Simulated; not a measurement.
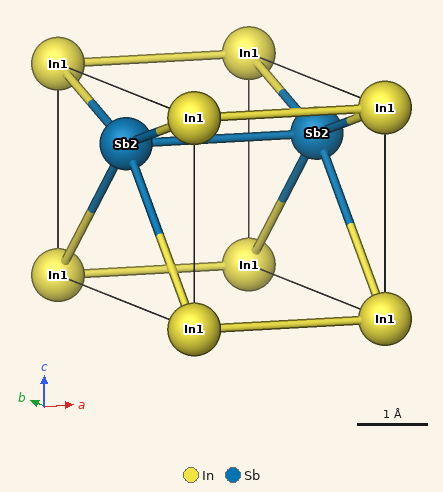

The structure as given in the input (ball-and-stick view of the cell of the calculation, seen slightly off an axis; atoms are numbered from 1 in the order of the input). An atom can appear more than once, as a periodic image.

# Two runs on InSb

System: InSb (Pmm2, 2 atoms in the cell).
Method of run 1: DFT, PBE, all-electron LAPW, scalar-relativistic, no spin polarisation.

The structure derives from an entry of the Crystallography Open Database. Text and figures count atoms from 1; the logs count them from 0 in places.

## The input, run 1
```yaml
crystal:
  lattice:
    - [2.919, 0.0, 0.0]
    - [0.0, 5.618, 0.0]
    - [0.0, 0.0, 3.066]
  atoms:
    - { symbol: In, position: [0.0, 0.0, 0.0] }
    - { symbol: Sb, position: [0.0, 0.5, 0.75] }
kpoints:
  mp_grid: { grid: [14, 7, 13] }
scf:
  occupations: { method: fermi_dirac, width: 0.08 }
hamiltonian:
  xc: pbe
  pseudopotentials: { kind: all_electron, lapw: { basis_error: 0.003 } }
output:
  forces: true
  stress: true
  eigenvalues: true
```

Launched with:
```bash
dft run input.yaml --threads 1 --pin off --max-ram 2048MiB --backend cpu --events-out ev --progress --plain --runs-dir out
```

Hardware: 1 thread of Arm Neoverse V1, 24 GiB of memory available, shared host.

## Output, shortened to warnings, some set-up lines, iterations and results (run 1)
```
Basis set: ecut = 206.2359209359237 eV, 353 PW (Γ), exchange–correlation at level 2
Symmetry: 4 space group operations
k-points: 224 of 1274 (time reversal used)
Initial density: superposition of atomic densities (chi_scale 0.1, normalization cell, long waves kept (reshape's long-wave potential 0.04 eV rms))
[...]
SCF iter   1: F=—  HF=-336413.824358 eV  |F-HF|=—  |Δ(HF+E_count)|=         —  Δρ=1.08e-2  dr2=4.72e-2  ethr=1.06e-4  ⟨swp⟩=3.0  Hψ=41398  notcnv=0
SCF iter   2: F=—  HF=-336413.796392 eV  |F-HF|=—  |Δ(HF+E_count)|=   2.80e-2  Δρ=7.13e-3  dr2=3.10e-2  ethr=1.06e-4  ⟨swp⟩=2.0  Hψ=17521  notcnv=0
SCF iter   3: F=—  HF=-336413.795452 eV  |F-HF|=—  |Δ(HF+E_count)|=   9.39e-4  Δρ=4.56e-3  dr2=1.42e-2  ethr=7.04e-5  ⟨swp⟩=2.0  Hψ=17472  notcnv=0
SCF iter   4: F=—  HF=-336413.796112 eV  |F-HF|=—  |Δ(HF+E_count)|=   6.60e-4  Δρ=1.45e-3  dr2=2.61e-3  ethr=3.22e-5  ⟨swp⟩=2.0  Hψ=17527  notcnv=0
SCF iter   5: F=—  HF=-336413.796027 eV  |F-HF|=—  |Δ(HF+E_count)|=   8.49e-5  Δρ=4.81e-4  dr2=1.74e-4  ethr=3.95e-7  ⟨swp⟩=2.0  Hψ=29900  notcnv=0
SCF iter   6: F=—  HF=-336413.795853 eV  |F-HF|=—  |Δ(HF+E_count)|=   1.74e-4  Δρ=2.89e-4  dr2=4.96e-5  ethr=3.95e-7  ⟨swp⟩=2.0  Hψ=17469  notcnv=0
SCF iter   7: F=—  HF=-336413.795874 eV  |F-HF|=—  |Δ(HF+E_count)|=   2.05e-5  Δρ=1.04e-4  dr2=7.71e-6  ethr=1.13e-7  ⟨swp⟩=3.0  Hψ=17871  notcnv=0
SCF iter   8: F=—  HF=-336413.795877 eV  |F-HF|=—  |Δ(HF+E_count)|=   3.05e-6  Δρ=2.08e-5  dr2=2.96e-7  ethr=1.75e-8  ⟨swp⟩=3.0  Hψ=18305  notcnv=0
SCF iter   9: F=-336413.795876 eV  HF=-336413.795877 eV  |F-HF|=8.66e-8  |Δ(HF+E_count)|=   8.32e-8  Δρ=7.95e-6  dr2=7.01e-8  ethr=6.73e-10  ⟨swp⟩=2.1  Hψ=17482  notcnv=0
SCF 1 converged in 9 iterations: F = -336413.795876 eV  dr2 = 7.01e-8
SCF converged after 9 iterations
Free energy (F): -336413.795876 eV
Harris-Foulkes:  -336413.795877 eV  (|F-HF|=8.66e-8)
Internal energy: -336413.772711 eV  (E = F + TS)
E sigma→0 (E₀):  -336413.784294 eV
Entropy (-TS):   -0.023166 eV (-11.583 meV/atom)
Fermi energy:    14.974164 eV
--- Per-component energies (eV) ---
  E_band       = -1366.502634
  E_kinetic    = 353866.732638
  E_xc         = -8998.579789
  E_electrostatic = -681281.925560  (all electrons and nuclei)
  E_smearing   = -0.023166  (= −TS)
  E_closure    = 0.000000  (closes the sum)
  E_atoms      = -336407.490643  (free atoms, spherical and without spin; not in F)
  Σ components = -336413.795876   (vs F -336413.795876, Δ=0.00e0)
  Basis errors (estimates in eV, not in F): energy 9.0e-4 per atom: plane waves 8.6e-4 (4.8e-4 summed), levels above the bands 2.1e-32, relativity 6.5e-8, radial functions 3.8e-5, core shells 3.8e-8; eigenvalues (radial functions only) 7.2e-6; not estimated: angular momenta, meshes, grids; target …
--- Forces (eV/Å), atoms counted from 1 ---
  atom   1  In     0.00000000     0.00000000     0.22026375
  atom   2  Sb     0.00000000     0.00000000    -0.22026351
  max |Σ_I F_I| component: 2.47e-7 eV/Å
--- Stress (GPa, compression-positive) ---
       10.714615       0.000000       0.000000
        0.000000      12.600573       0.000000
        0.000000       0.000000       6.471395
  P = ⅓ Tr σ = 9.9289 GPa (99.289 kbar)
```

The input of run 2 differs as follows (lines with − go, lines with + come):
```diff
-  occupations: { method: fermi_dirac, width: 0.08 }
+  occupations: { method: tetrahedron }
+  mixing: { algorithm: broyden, beta: 0.7, ndim: 4 }
+  dispersion: d3bj
```

How does run 2 compare with run 1?

The total energies belong to different models, so their difference says nothing on which is more stable or more accurate. The pressure goes from 9.93 to 6.85 GPa. The SCF takes 10 iterations against 9.

## Output, shortened to warnings, some set-up lines, iterations and results (run 2)
```
Warning: output.forces, output.stress, relax.cell or npt_langevin: where a Kohn–Sham band that disperses or a degenerate level is filled in part under the method tetrahedron, the forces or the stress that this run publishes need not agree with its energy (scf.occupations.method in the input reference, under Limitations); prefer a smearing scheme for the forces or the stress
Basis set: ecut = 206.2359209359237 eV, 353 PW (Γ), exchange–correlation at level 2
Symmetry: 4 space group operations
k-points: 224 of 1274 (time reversal used)
Initial density: superposition of atomic densities (chi_scale 0.1, normalization cell, long waves kept (reshape's long-wave potential 0.04 eV rms))
[...]
SCF iter   1: F=—  HF=-336414.729975 eV  |F-HF|=—  |Δ(HF+E_count)|=         —  Δρ=1.09e-2  dr2=4.93e-2  ethr=1.11e-4  ⟨swp⟩=3.0  Hψ=41341  notcnv=0
SCF iter   2: F=—  HF=-336414.710065 eV  |F-HF|=—  |Δ(HF+E_count)|=   1.99e-2  Δρ=5.94e-3  dr2=2.82e-2  ethr=1.11e-4  ⟨swp⟩=3.0  Hψ=19013  notcnv=0  κ⁻¹=1.0e0(r=1)
SCF iter   3: F=—  HF=-336414.700891 eV  |F-HF|=—  |Δ(HF+E_count)|=   9.17e-3  Δρ=4.09e-3  dr2=1.17e-2  ethr=6.41e-5  ⟨swp⟩=2.0  Hψ=18514  notcnv=0  κ⁻¹=6.6e-2(r=2)
SCF iter   4: F=—  HF=-336414.701271 eV  |F-HF|=—  |Δ(HF+E_count)|=   3.80e-4  Δρ=1.55e-3  dr2=2.81e-3  ethr=2.66e-5  ⟨swp⟩=2.1  Hψ=18524  notcnv=0  κ⁻¹=1.0e-2(r=3)
SCF iter   5: F=—  HF=-336414.701179 eV  |F-HF|=—  |Δ(HF+E_count)|=   9.18e-5  Δρ=5.28e-4  dr2=1.86e-4  ethr=4.23e-7  ⟨swp⟩=2.0  Hψ=32455  notcnv=0  κ⁻¹=4.5e-3(r=4)
SCF iter   6: F=—  HF=-336414.701127 eV  |F-HF|=—  |Δ(HF+E_count)|=   5.23e-5  Δρ=3.17e-4  dr2=6.00e-5  ethr=4.23e-7  ⟨swp⟩=2.0  Hψ=18510  notcnv=0  κ⁻¹=4.3e-3(r=4)
SCF iter   7: F=—  HF=-336414.701147 eV  |F-HF|=—  |Δ(HF+E_count)|=   1.97e-5  Δρ=1.56e-4  dr2=1.59e-5  ethr=1.36e-7  ⟨swp⟩=3.0  Hψ=18980  notcnv=0  κ⁻¹=3.9e-3(r=4)
SCF iter   8: F=—  HF=-336414.701151 eV  |F-HF|=—  |Δ(HF+E_count)|=   4.32e-6  Δρ=5.42e-5  dr2=2.37e-6  ethr=3.62e-8  ⟨swp⟩=3.0  Hψ=19663  notcnv=0  κ⁻¹=1.1e-3(r=4)
SCF iter   9: F=—  HF=-336414.701150 eV  |F-HF|=—  |Δ(HF+E_count)|=   7.56e-7  Δρ=2.06e-5  dr2=1.91e-7  ethr=5.38e-9  ⟨swp⟩=3.0  Hψ=20307  notcnv=0  κ⁻¹=1.7e-3(r=4)
SCF iter  10: F=-336414.701150 eV  HF=-336414.701150 eV  |F-HF|=4.19e-8  |Δ(HF+E_count)|=   1.86e-7  Δρ=1.05e-5  dr2=7.58e-8  ethr=4.34e-10  ⟨swp⟩=2.0  Hψ=18516  notcnv=0
SCF 1 converged in 10 iterations: F = -336414.701150 eV  dr2 = 7.58e-8
SCF converged after 10 iterations
Stability not checked: this state was not tested for a lower state beside it, because cold or Methfessel-Paxton smearing, or corrected tetrahedra, fill the levels in a way that the test cannot read (fill_not_monotonic; see scf.lower_state_search)
Free energy (F): -336414.701150 eV
Harris-Foulkes:  -336414.701150 eV  (|F-HF|=4.19e-8)
Internal energy: -336414.701143 eV  (E = F + TS)
E sigma→0 (E₀):  -336414.701150 eV
Entropy (-TS):   -0.000007 eV (-0.003 meV/atom)
Fermi energy:    14.953545 eV
--- Per-component energies (eV) ---
  E_band       = -1366.599333
  E_kinetic    = 353866.545759
  E_xc         = -8998.574026
  E_electrostatic = -681281.760510  (all electrons and nuclei)
  E_disp       = -0.912366  (pairwise vdW)
  E_smearing   = -0.000007  (= −TS)
  E_closure    = 0.000000  (closes the sum)
  E_atoms      = -336407.490643  (free atoms, spherical and without spin; not in F)
  Σ components = -336414.701150   (vs F -336414.701150, Δ=0.00e0)
  Basis errors (estimates in eV, not in F): energy 9.0e-4 per atom: plane waves 8.6e-4 (4.8e-4 summed), levels above the bands 0.0e0, relativity 6.5e-8, radial functions 4.1e-5, core shells 3.8e-8; eigenvalues (radial functions only) 7.2e-6; not estimated: angular momenta, meshes, grids; target …
--- Forces (eV/Å), atoms counted from 1 ---
  atom   1  In     0.00000000     0.00000000     0.22060574
  atom   2  Sb     0.00000000     0.00000000    -0.22061076
  max |Σ_I F_I| component: 5.02e-6 eV/Å
--- Stress (GPa, compression-positive) ---
        7.113634       0.000000       0.000000
        0.000000       9.813995       0.000000
        0.000000       0.000000       3.620735
  P = ⅓ Tr σ = 6.8495 GPa (68.495 kbar)
```

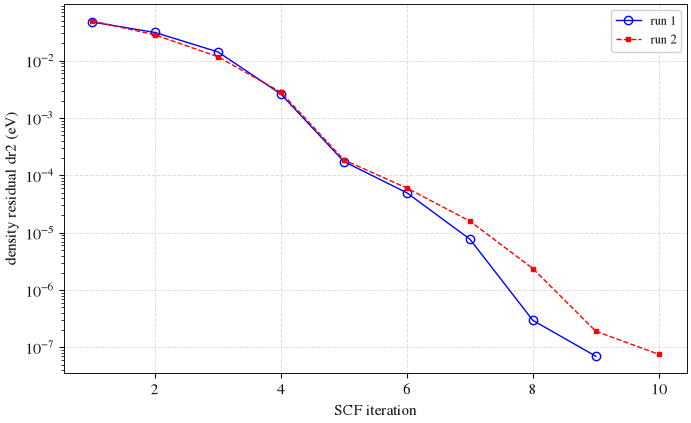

Convergence of the two runs: density residual dr2 against the SCF iteration. Run 1 takes 9 iterations in all, and run 2 takes 10.

## The two runs side by side

```tsv
quantity	run 1	run 2
outcome	converged	converged
free energy per atom (eV)	−168206.8979	−168207.3506
energy per atom, smearing taken to zero (eV)	−168206.8921	−168207.3506
pressure (GPa)	9.93	6.85
largest force (eV/Å)	0.220	0.221
SCF iterations	9	10
irreducible k-points	224	224
plane waves at Γ	353	353
wall time (shared host)	1.8 min	1.8 min
```

For run 2: Warnings: forces and stress from tetrahedron occupations may miss the slope of the energy.
